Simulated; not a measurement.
The structure in question:

```yaml
crystal:
  lattice:
    - [9.90072, 0.00000, 0.00000]
    - [0.00000, 5.69735, 0.00000]
    - [0.00000, 0.00000, 5.27843]
  atoms:
    - { symbol: Al, position: [0.00000, 0.66018, 0.48894] }
    - { symbol: Al, position: [0.00000, 0.33982, 0.98894] }
    - { symbol: In, position: [0.66144, 0.67568, 0.48646] }
    - { symbol: In, position: [0.83856, 0.17568, 0.48646] }
    - { symbol: In, position: [0.83856, 0.82432, 0.98646] }
    - { symbol: In, position: [0.66144, 0.32432, 0.98646] }
    - { symbol: N, position: [0.65123, 0.68014, 0.88681] }
    - { symbol: N, position: [0.84877, 0.18014, 0.88681] }
    - { symbol: N, position: [0.84877, 0.81986, 0.38681] }
    - { symbol: N, position: [0.65123, 0.31986, 0.38681] }
    - { symbol: N, position: [0.00000, 0.62979, 0.83653] }
    - { symbol: N, position: [0.00000, 0.37021, 0.33653] }
    - { symbol: Al, position: [0.50000, 0.16018, 0.48894] }
    - { symbol: Al, position: [0.50000, 0.83982, 0.98894] }
    - { symbol: In, position: [0.16144, 0.17568, 0.48646] }
    - { symbol: In, position: [0.33856, 0.67568, 0.48646] }
    - { symbol: In, position: [0.33856, 0.32432, 0.98646] }
    - { symbol: In, position: [0.16144, 0.82432, 0.98646] }
    - { symbol: N, position: [0.15123, 0.18014, 0.88681] }
    - { symbol: N, position: [0.34877, 0.68014, 0.88681] }
    - { symbol: N, position: [0.34877, 0.31986, 0.38681] }
    - { symbol: N, position: [0.15123, 0.81986, 0.38681] }
    - { symbol: N, position: [0.50000, 0.12979, 0.83653] }
    - { symbol: N, position: [0.50000, 0.87021, 0.33653] }
```

**Characterise the structure given above.**

It has the composition AlIn₂N₃. It belongs to space group Cmc2_1 (No. 36) and has a base-centred orthorhombic lattice. The cell has 24 atoms, namely 4 Al, 8 In, 12 N. The polyhedra are AlN4 tetrahedra and InN4 tetrahedra; they share corners. Al is coordinated by four N in a tetrahedral arrangement at 1.83 to 1.84 Å. Each In atom has four N in a tetrahedral arrangement at 2.10 to 2.12 Å around it. N takes two kinds of site: 8b with three In and one Al in a distorted tetrahedral arrangement (2.10 to 2.12 Å to In, 1.83 Å to Al); 4a with two Al and two In in a distorted tetrahedral arrangement (1.84 Å to Al, 2.10 Å to In). The bonds build a three-dimensional framework.

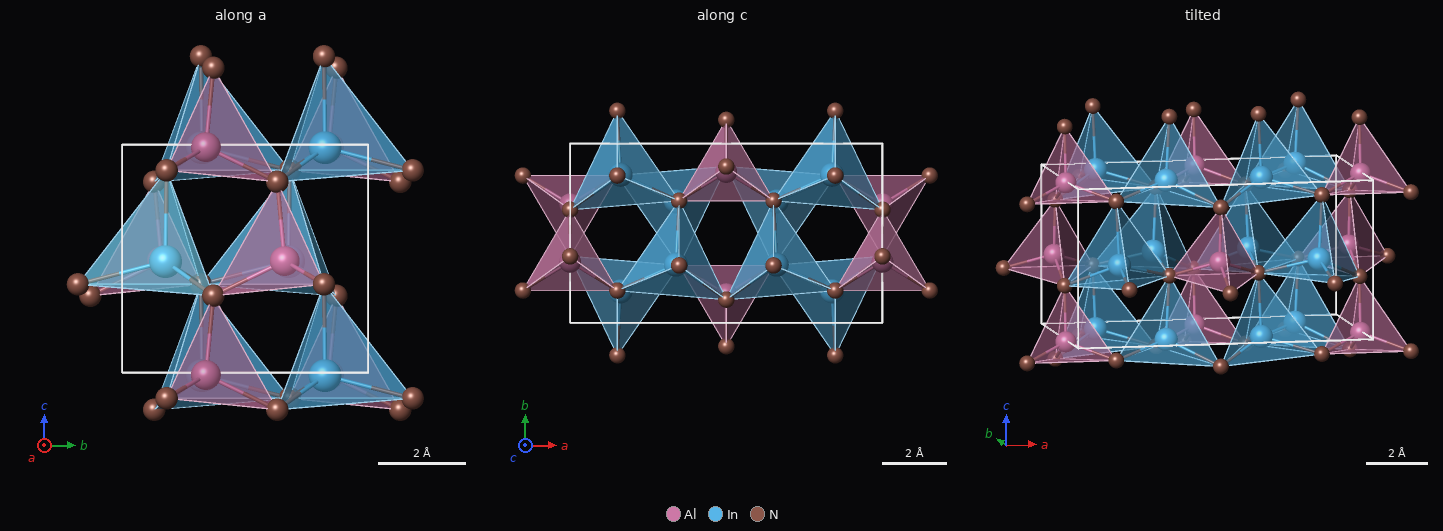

Drawn in the polyhedral manner and seen along the a axis, along the c axis and slightly off an axis. One conventional unit cell is framed, with atoms on its boundary repeated. Some neighbours outside the box are added.

The initial geometry was a structure listed in the Materials Project. Later steps of the study changed the cell or its atoms. A calculation with the program used it as input.

At this level of theory the cell isn't at rest (compressed, at 18 GPa), so its distances can differ from those at equilibrium, the more so the softer the solid.

Run time: the run behind this (12 atoms in its input, 2 SCF iterations) took 1.7 min on 2 threads of AMD EPYC 7R43 (Zen 3), with a peak memory of 0.95 GiB. Launch command: `dft run input.yaml --threads 2 --pin off --max-ram 5120MiB --backend cpu --events-out ev --progress --plain --runs-dir out`. The host was shared, so the time is rough. The program was a development build.
